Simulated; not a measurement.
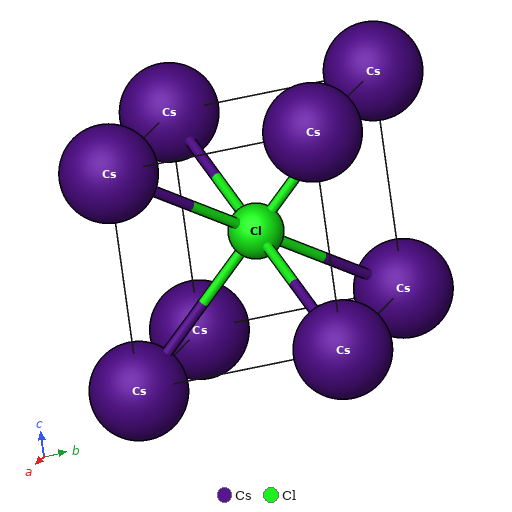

System: CsCl, space group Fm-3m (No. 225). The picture shows the cell.

Structure:
```
CELL_PARAMETERS angstrom
0.00000 3.51000 3.51000
3.51000 0.00000 3.51000
3.51000 3.51000 0.00000
ATOMIC_POSITIONS crystal
Cs 0.00000 0.00000 0.00000
Cl 0.50000 0.50000 0.50000
```

Computed with an electronic-structure code: biaxial strain in the xy plane and strain along z of a crystal, fractional coordinates fixed, by plane-wave density functional theory with PAW datasets, free energies less that of the undisturbed cell, pressure positive in compression. Level: LDA, no spin polarisation.

wave cutoff 420 eV; k mesh 6×6×6; occupations Gaussian; smearing width 0.05 eV; k shift (0, 0, 0) (mesh steps); start as given.

What does the calculation give for the map of the energy change and pressure over strain zz and strain xx = yy? The grid: strain zz −0.08, −0.04, 0, 0.04, 0.08 ; strain xx = yy −0.08, −0.04, 0, 0.04, 0.08.

At the origin a neighbouring grid point lies 31 meV/atom lower, so the given structure isn't at the minimum of this landscape. The energy change is least, −31 meV/atom, at strain zz of −0.04 and strain xx = yy of −0.04, and largest, 168 meV/atom, at strain zz of 0.08 and strain xx = yy of 0.08. Near the origin the softest direction lies along strain zz, turned by about 16° so that strain xx = yy takes the opposite sign; the curvature across the valley is 2.9 times that along it. The pressure is least, −2.69 GPa, at strain zz of 0.08 and strain xx = yy of 0.08, and largest, 3.42 GPa, at strain zz of −0.08 and strain xx = yy of −0.08.

Energy change (meV/atom); rows strain xx = yy, columns strain zz:
|  | −0.08 | −0.04 | 0 | 0.04 | 0.08 |
| --- | --- | --- | --- | --- | --- |
| −0.08 | 12 | −5 | −2 | 13 | 31 |
| −0.04 | −19 | −31 | −23 | −5 | 18 |
| 0 | −6 | −13 | 0 | 22 | 48 |
| 0.04 | 31 | 29 | 46 | 73 | 103 |
| 0.08 | 80 | 82 | 104 | 134 | 168 |

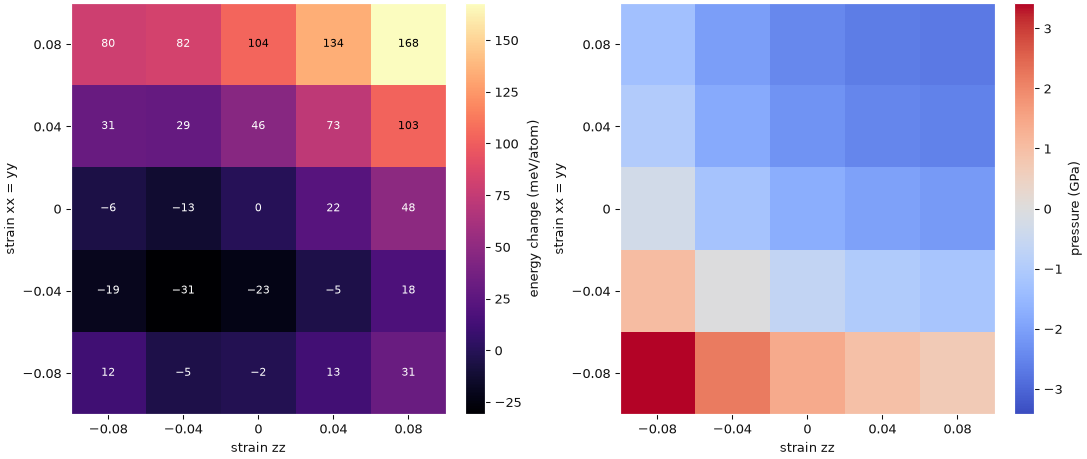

Note: reference crystal is not relaxed.

Run times: 25 of the runs behind this (LDA single point; inputs of 2 atoms) took 0.97 to 2.7 s of wall time each (median 1.8 s), on one thread of Arm Neoverse N1 or Arm Neoverse V2. Launch command: `dft run input.yaml --threads 1 --pin off --max-ram 2560MiB --backend cpu --events-out ev --progress --plain --runs-dir out`. The hosts were shared, so the times are rough. The program was a development build.
